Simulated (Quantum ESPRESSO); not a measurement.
## A series of single points on CdO$_{2}$

System: CdO$_{2}$ (P-3m1, 3 atoms in the cell).
Method: Kohn-Sham DFT of a periodic cell, PBE, SSSP 1.3 efficiency PBE, no spin polarisation (Quantum ESPRESSO 7.5).

The 7 runs differ only in the geometry, by an even scaling of the cell at fixed fractional positions. The structure derives from a Materials Project entry.

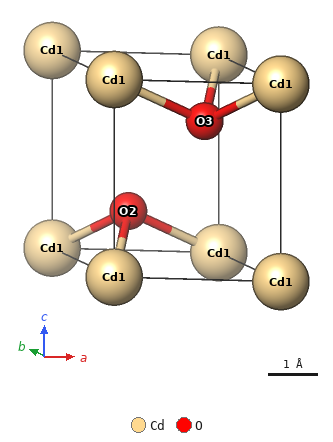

Figure 1. The structure of run 4 (ball-and-stick view of the cell of the calculation, seen slightly off an axis; atoms are numbered from 1 in the order of the input).

## Input file of run 4
```
&CONTROL
  calculation = 'scf'
  prefix = 'pwscf'
  outdir = './tmp'
  pseudo_dir = './pseudo'
  tprnfor = .true.
  tstress = .true.
  disk_io = 'low'
/
&SYSTEM
  ibrav = 0
  nat = 3
  ntyp = 2
  ecutwfc = 60
  ecutrho = 480
  nbnd = 19
  occupations = 'smearing'
  smearing = 'fd'
  degauss = 0.00367493
/
&ELECTRONS
  conv_thr = 6d-10
  electron_maxstep = 120
  mixing_beta = 0.5
/
ATOMIC_SPECIES
Cd   112.4140 Cd.pbe-dn-rrkjus_psl.0.3.1.UPF
O     15.9990 O.pbe-n-kjpaw_psl.0.1.UPF
CELL_PARAMETERS angstrom
   3.4762295762    0.0000000000    0.0000000000
  -1.7381147881    3.0105031223    0.0000000000
   0.0000000000    0.0000000000    4.1480760000
ATOMIC_POSITIONS crystal
Cd     0.0000000000    0.0000000000    0.0000000000
O      0.3333333333    0.6666666667    0.2442190000
O      0.6666666667    0.3333333333    0.7557810000
K_POINTS automatic
9 9 7 0 0 0
```

## File pp_density.in of run 4
```
&INPUTPP
  prefix = 'pwscf'
  outdir = './tmp'
  filplot = 'density.dat'
  plot_num = 0
/
&PLOT
  nfile = 1
  filepp(1) = 'density.dat'
  iflag = 3
  output_format = 6
  fileout = 'density.cube'
/
```

## File pp_potential.in of run 4
```
&INPUTPP
  prefix = 'pwscf'
  outdir = './tmp'
  filplot = 'potential.dat'
  plot_num = 11
/
&PLOT
  nfile = 1
  filepp(1) = 'potential.dat'
  iflag = 3
  output_format = 6
  fileout = 'potential.cube'
/
```

Command:
```bash
OMP_NUM_THREADS=1 pw.x -in pw.in > pw.out
OMP_NUM_THREADS=1 pp.x -in pp_density.in > pp_density.out
OMP_NUM_THREADS=1 pp.x -in pp_potential.in > pp_potential.out
```

Run 6 has the same physical settings and fractional positions; its lattice vectors (Å) are:
```
   3.521975    0.000000    0.000000
  -1.760987    3.050120    0.000000
   0.000000    0.000000    4.202662
```

## Results, with one run withheld

```csv
run,volume per atom (Å³),"free energy per atom, from the lowest run given (meV)",pressure (GPa)
1,13.602,0.00,−0.07
2,13.891,1.36,−2.05
3,14.181,6.09,−3.79
4,14.470,13.79,−5.32
5,14.760,24.09,−6.66
6,15.049,?,?
7,15.338,51.24,−8.87
```

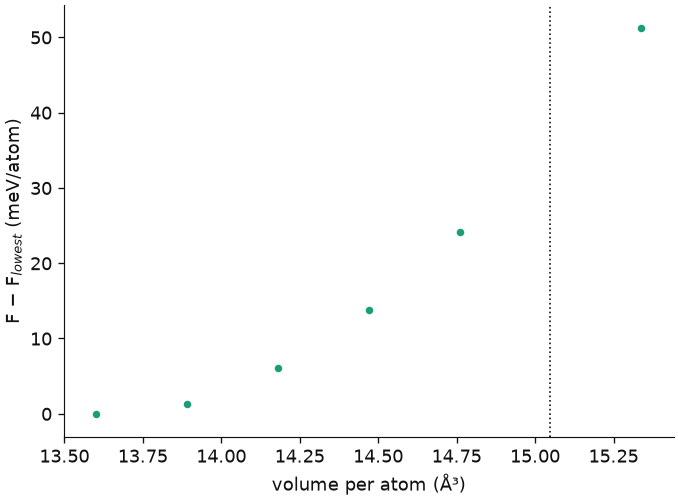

Figure 2. Free energy per atom of the runs given; the dotted line marks run 6.

Estimate the energy of run 6 from the others.

A cubic polynomial in V^(−2/3) (the Birch–Murnaghan form), fitted to the 6 runs given, misses them by at most 0.01 meV per atom. With x = V^(−2/3) − 0.16930 Å⁻², it reads F = 10.402 − 3511.9 x + 2.903e+05 x² + 8.9421e+05 x³ (meV per atom). At run 6 it gives 36.67 meV per atom, and the run itself gives 36.66. The slope of the fit gives a pressure −dF/dV of −7.55 GPa there, and the run prints −7.84 GPa. The two needn't agree exactly: the fit is approximate, and the printed stress is taken on a finite basis. The fit has its minimum at 13.638 Å³ per atom, where V d²F/dV² gives 98.1 GPa. Cell shape and fractional positions are held, so this is the stiffness under even scaling; the relaxed bulk modulus wasn't computed and can be far lower in a crystal of layers, chains or molecules like this one.

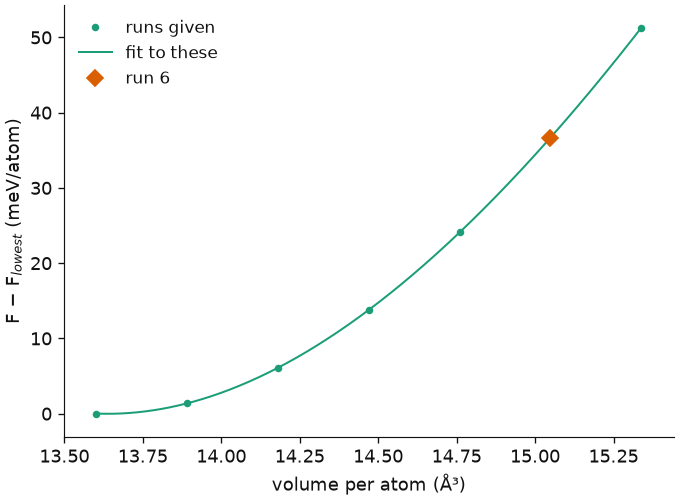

Figure 3. The fit and the withheld run.

## Some lines of the output (run 6)
```
[...]
     number of k points=    69  Fermi-Dirac smearing, width (Ry)=  0.0037
     total energy              =    -205.20270101 Ry
     total energy              =    -205.24751476 Ry
     total energy              =    -205.26492871 Ry
     total energy              =    -205.26581570 Ry
     total energy              =    -205.26586325 Ry
     total energy              =    -205.26586885 Ry
     total energy              =    -205.26586918 Ry
     total energy              =    -205.26586921 Ry
     the Fermi energy is     4.1555 ev
!    total energy              =    -205.26586921 Ry
     The total energy is F=E-TS. E is the sum of the following terms:
     Computing stress (Cartesian axis) and pressure
          total   stress  (Ry/bohr**3)                   (kbar)     P=      -78.40
```

Cost: 7 timed runs behind this (PBE single point; inputs of 3 atoms) needed 35 to 48 s of wall time each (median 46 s), on one thread of Arm Neoverse V2. The hosts were shared with other jobs, which can slow a run.
